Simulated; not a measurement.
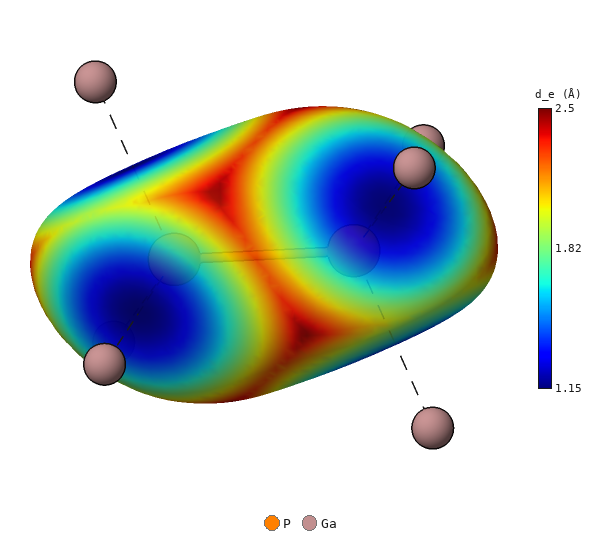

Hirshfeld surface computed for one P2 unit (covalently bonded non-metal atoms) in GaP (R-3m), coloured by d_e. Dashed lines lead to the closest neighbours outside.

The surface is where the fragment's share of the procrystal density (the sum of the densities of spherically averaged neutral Hartree-Fock atoms) equals one half. d_i and d_e are the distances from the surface to the nearest nucleus inside and outside.

Source of the atomic positions: the geometry relaxed with DFT PBE, scalar-relativistic, plane waves, PAW.

```
CELL_PARAMETERS angstrom
3.88461 0.00000 0.00000
-1.94231 3.36417 0.00000
0.00000 0.00000 19.30405
ATOMIC_POSITIONS crystal
Ga 0.66667 0.33333 0.76892
Ga 0.66667 0.33333 0.89775
P 0.33333 0.66667 0.72418
P 0.00000 0.00000 0.94249
Ga 0.33333 0.66667 0.10225
Ga 0.33333 0.66667 0.23108
P 0.00000 0.00000 0.05751
P 0.66667 0.33333 0.27582
Ga 0.00000 0.00000 0.43558
Ga 0.00000 0.00000 0.56442
P 0.66667 0.33333 0.39084
P 0.33333 0.66667 0.60916
```

What is the shortest distance from the fragment to an atom outside it?

Answer. P–Ga, 2.40 Å.

How is the surface shared among contacts (nearest atom inside ··· nearest atom outside)?

Answer. P···Ga 100 %. The surface faces 6 neighbours with more than 2 % of its area each: 6 Ga.

Give the size and shape of the surface.

Answer. It encloses about 33.9 Å³, has an area of about 55 Å² and a globularity of 0.93 (1 for a sphere).

Run time: a run of the PBE cell relaxation behind this (4 atoms in its input) needed 46 s (wall time) on one thread of Arm Neoverse V1. Command: `dft run input.yaml --threads 1 --pin off --max-ram 2560MiB --backend cpu --events-out ev --progress --plain --runs-dir out`. The host was shared with other jobs. The program was a development build.
